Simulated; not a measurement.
```cif
data_structure
_symmetry_space_group_name_H-M 'P 1'
_symmetry_Int_Tables_number 1
_cell_length_a 19.0614
_cell_length_b 5.4296
_cell_length_c 5.3885
_cell_angle_alpha 90.000
_cell_angle_beta 90.000
_cell_angle_gamma 90.000
_cell_volume 557.69
loop_
_atom_site_label
_atom_site_type_symbol
_atom_site_fract_x
_atom_site_fract_y
_atom_site_fract_z
_atom_site_occupancy
Zn1 Zn 0.00000 0.25635 0.27238 1
Zn2 Zn 0.50000 0.75635 0.27238 1
Zn3 Zn 0.00000 0.74365 0.77238 1
Zn4 Zn 0.50000 0.24365 0.77238 1
Zn5 Zn 0.29622 0.71897 0.20842 1
Zn6 Zn 0.79622 0.21897 0.20842 1
Zn7 Zn 0.20378 0.78103 0.70842 1
Zn8 Zn 0.70378 0.28103 0.70842 1
Zn9 Zn 0.20378 0.21897 0.20842 1
Zn10 Zn 0.70378 0.71897 0.20842 1
Zn11 Zn 0.29622 0.28103 0.70842 1
Zn12 Zn 0.79622 0.78103 0.70842 1
Sn1 Sn 0.10384 0.74687 0.24483 1
Sn2 Sn 0.60384 0.24687 0.24483 1
Sn3 Sn 0.39616 0.75313 0.74483 1
Sn4 Sn 0.89616 0.25313 0.74483 1
Sn5 Sn 0.10384 0.25313 0.74483 1
Sn6 Sn 0.60384 0.75313 0.74483 1
Sn7 Sn 0.39616 0.24687 0.24483 1
Sn8 Sn 0.89616 0.74687 0.24483 1
O1 O 0.29408 0.36587 0.33467 1
O2 O 0.79408 0.86587 0.33467 1
O3 O 0.20592 0.13413 0.83468 1
O4 O 0.70592 0.63413 0.83468 1
O5 O 0.29408 0.63413 0.83468 1
O6 O 0.79408 0.13413 0.83468 1
O7 O 0.20592 0.86587 0.33467 1
O8 O 0.70592 0.36587 0.33467 1
O9 O 0.36470 0.08413 0.91725 1
O10 O 0.86470 0.58413 0.91725 1
O11 O 0.13529 0.41587 0.41725 1
O12 O 0.63529 0.91587 0.41725 1
O13 O 0.36470 0.91587 0.41725 1
O14 O 0.86470 0.41587 0.41725 1
O15 O 0.13529 0.58413 0.91725 1
O16 O 0.63529 0.08413 0.91725 1
O17 O 0.42492 0.58285 0.07405 1
O18 O 0.92492 0.08285 0.07405 1
O19 O 0.07508 0.91715 0.57405 1
O20 O 0.57508 0.41715 0.57405 1
O21 O 0.00000 0.62154 0.14917 1
O22 O 0.50000 0.12154 0.14917 1
O23 O 0.00000 0.37846 0.64917 1
O24 O 0.50000 0.87846 0.64917 1
O25 O 0.07508 0.08285 0.07405 1
O26 O 0.57508 0.58285 0.07405 1
O27 O 0.42492 0.41715 0.57405 1
O28 O 0.92492 0.91715 0.57405 1
```

Space group Cmc2₁; a cell that goes back to a database of computed crystals (as listed there, or changed since), not necessarily the ambient phase; computed pressure about −8 GPa in this cell.

Computed with DFT, r2SCAN, plane-wave PAW, default files, scalar-relativistic, frozen cores.

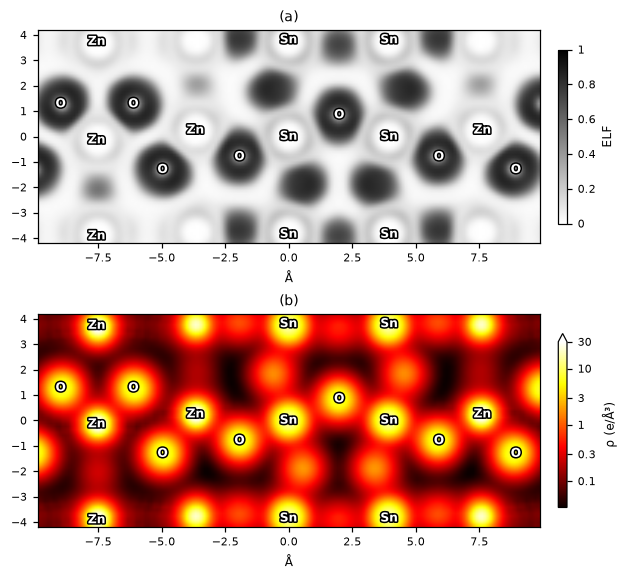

Zn3Sn2O7. (a) electron localisation function; (b) valence electron density on the (011) plane of the conventional cell.

The density is the valence pseudo-density of a PAW calculation; it isn't the true density close to the nuclei.

Question: What do the fields say about this system?

Answer: The section cuts through Zn, Sn and O sites.
Atoms just off the plane (Zn, 0.3 Å away and O, 0.6 Å away) can leave unmarked features too.
Zn–O (2.02 Å): the density is about 0.53 e/Å³ at the midpoint; the ELF peaks at about 0.85 in the valence shell of O, 0.6 Å from its nucleus, and is about 0.25 at the midpoint (no localised pair shows between them).
Sn–O (2.11 Å): ρ at the midpoint is about 0.61 e/Å³; the ELF peaks at about 0.85 in the valence shell of O, 0.6 Å from its nucleus, and is about 0.25 at the midpoint; no localised pair shows between them.
Sn–O (2.16 Å): the density is about 0.54 e/Å³ at the midpoint; the ELF peaks at about 0.85 in the valence shell of O, 0.6 Å from its nucleus, and is about 0.25 at the midpoint; no shared electron pair shows on this line.
Between the atoms the lowest density in this plane is 0.03 e/Å³.

Question: Does the calculation make it a metal, or give it a gap?

Answer: It is gapped, with a Kohn–Sham gap of 1.5 eV on the k-point mesh, an upper bound to the gap of this method.

The run behind this (24 atoms in its input) took 67 s of wall time on one thread of AMD EPYC 9R45 (Zen 5), with a peak memory of 1.7 GiB. Launch command: `dft run input.yaml --threads 1 --pin off --max-ram 3072MiB --backend cpu --events-out ev --progress --plain --runs-dir out`. The host was shared, and the program was a development build.
